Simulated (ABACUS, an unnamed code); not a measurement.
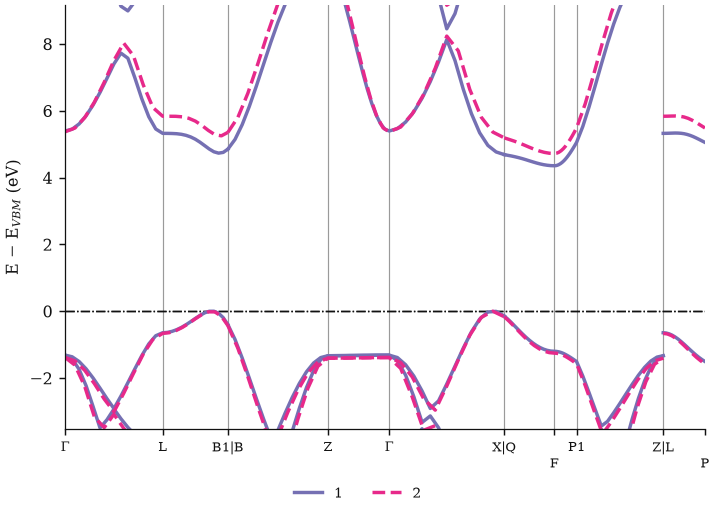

Band structures of BN, space group R3m, 2 atoms in the primitive cell (a = 2.502 Å, c = 10.119 Å (hexagonal axes)), by two methods on the same cell. Each is counted from its own valence-band top.

Q: Which curve is which? The methods: SCAN (ABACUS), RPBE (unnamed code).

A: 1 is RPBE (unnamed code); 2 is SCAN (ABACUS). RPBE (unnamed code) gives a gap of 4.36 eV along the path and SCAN (ABACUS) gives a gap of 4.72 eV along the path.

Settings. RPBE (unnamed code): unnamed-code PAW, no spin polarisation, no spin-orbit coupling, 12×12×12 k mesh, 420 eV cutoff, Fermi-Dirac smearing of 0.05 eV (unnamed code). SCAN (ABACUS): SG15 ONCV 1.2 PBE, no spin polarisation, no spin-orbit coupling, 1320 eV cutoff, Fermi-Dirac smearing of 0.05 eV (ABACUS 3.10.1).

In reduced coordinates of the cell that was run, L is (0.5, 0, 0), B1 is (0.5, 0.197, −0.197), B is (0.803, 0.5, 0.197), Z is (0.5, 0.5, 0.5), X is (0.349, 0, −0.349), Q is (0.651, 0.349, 0), F is (0.5, 0.5, 0), P1 is (0.651, 0.651, 0.197) and P is (0.803, 0.349, 0.349). The two runs differ in program as well. LDA, GGA and most meta-GGA functionals understate gaps. The usual form of BN is layered hexagonal. RPBE (unnamed code): the PAW data sets were made with another functional. SCAN (ABACUS): the density is read from an earlier self-consistent run, whose mesh may be coarse. SCAN (ABACUS): the potentials were made for another functional. The cell is at 7 GPa in RPBE.

Wall times with 2 atoms in the input: RPBE band structure in the unnamed code, 3.2 s on 2 threads of Arm Neoverse V2. Time covers all that its run computed. The hosts were shared, and the unnamed code was a development build.
